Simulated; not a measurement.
# BaMoO$_{3}$: what the fields show

Input file:

```
crystal:
  lattice:
    - [3.9340282476, 0.0, 0.0]
    - [0.0, 3.9340282476, 0.0]
    - [0.0, 0.0, 3.9340282476]
  atoms:
    - { symbol: Ba, position: [0.5, 0.5, 0.5] }
    - { symbol: Mo, position: [0.0, 0.0, 0.0] }
    - { symbol: O, position: [0.0, 0.5, 0.0] }
    - { symbol: O, position: [0.0, 0.0, 0.5] }
    - { symbol: O, position: [0.5, 0.0, 0.0] }
basis:
  ecutwfc: 420
kpoints:
  mp_grid: { grid: [10, 10, 10] }
hamiltonian:
  xc: pbe
scf:
  occupations: { method: gaussian, width: 0.1 }
output:
  forces: true
  stress: true
  eigenvalues: true
  write_density: true
  write_potential: true
  elf: true
  volumetric_format: npy
```

Launched as:

```sh
dft run input.yaml --threads 1 --pin off --max-ram 2560MiB --backend cpu --events-out ev --progress --plain --runs-dir out
```

Below, planes, directions and counts refer to the conventional cell (a = 3.93 Å, b = 3.93 Å, c = 3.93 Å, α = 90.00°, β = 90.00°, γ = 90.00°).

Space group Pm-3m; a structure from a database of computed crystals, not necessarily the ambient phase; changed on purpose from its base cell (volume × 0.91); computed pressure about 21 GPa in this cell; computed without spin polarisation.

Theory: DFT PBE, scalar-relativistic, plane waves, PAW.

The density is the valence pseudo-density of a PAW calculation; it isn't the true density close to the nuclei.

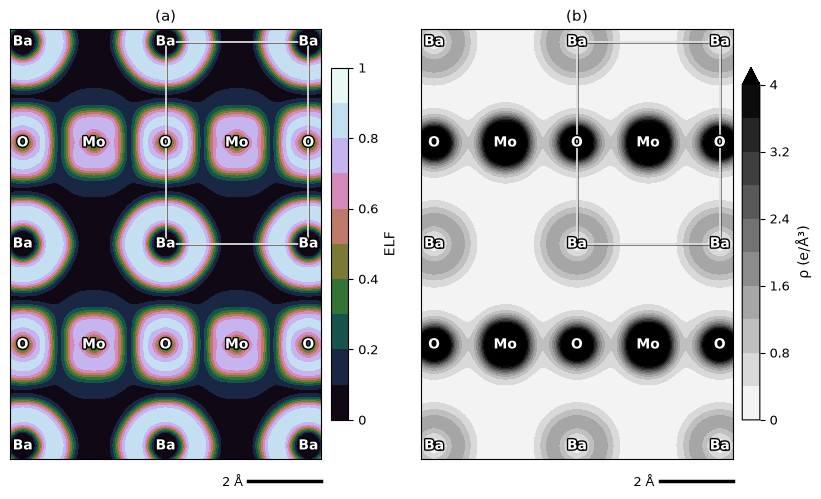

Figure 1. (a) electron localisation function; (b) valence electron density on the (011̄) plane of the conventional cell.

What does the map show?

Answer. The plane passes through Ba, Mo and O nuclei. Mo–O (1.97 Å): the density is about 0.86 e/Å³ at the midpoint; the ELF peaks at about 0.80 in the valence shell of O, 0.6 Å from its nucleus, and drops to about 0.15 between the two atoms (no shared electron pair shows on this line). Ba–O (2.78 Å): the density is about 0.22 e/Å³ at the midpoint; the ELF is about 0.15 at the midpoint; no shared electron pair shows on this line. Between the atoms the lowest density in this plane is 0.04 e/Å³. The features right at Ba and Mo lie inside the PAW spheres, where the map follows smoothed inner orbitals and isn't to be read closely.

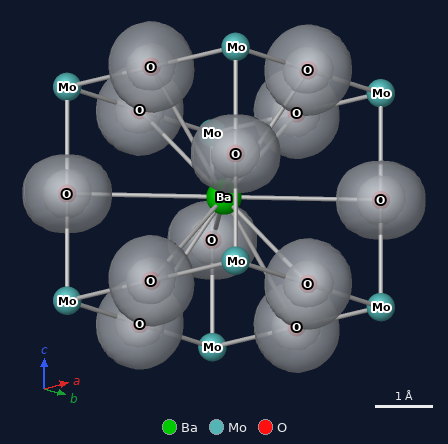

Figure 2. Isosurface of the electron localisation function at 0.75 (grey), seen at an oblique angle. Core shells and regions of very low density are left out. Sticks mark near contacts.

Describe the localisation domains.

Answer. The ELF exceeds this value in three regions wrapped around O (the valence shell of each), counted in one cell of 5 atoms. Regions shared between cells count once.

Metal or insulator at this level of theory?

Answer. It has no gap at the Fermi level in this calculation; for some compounds with open d or f shells that is a failure of the functional, or of the magnetic order tried, and not a property.

Cost: the PBE single point behind this (5 atoms in its input) took 8.6 s on one thread of Intel Xeon Platinum 8375C (Ice Lake). The host was shared with other jobs. The program was a development build.
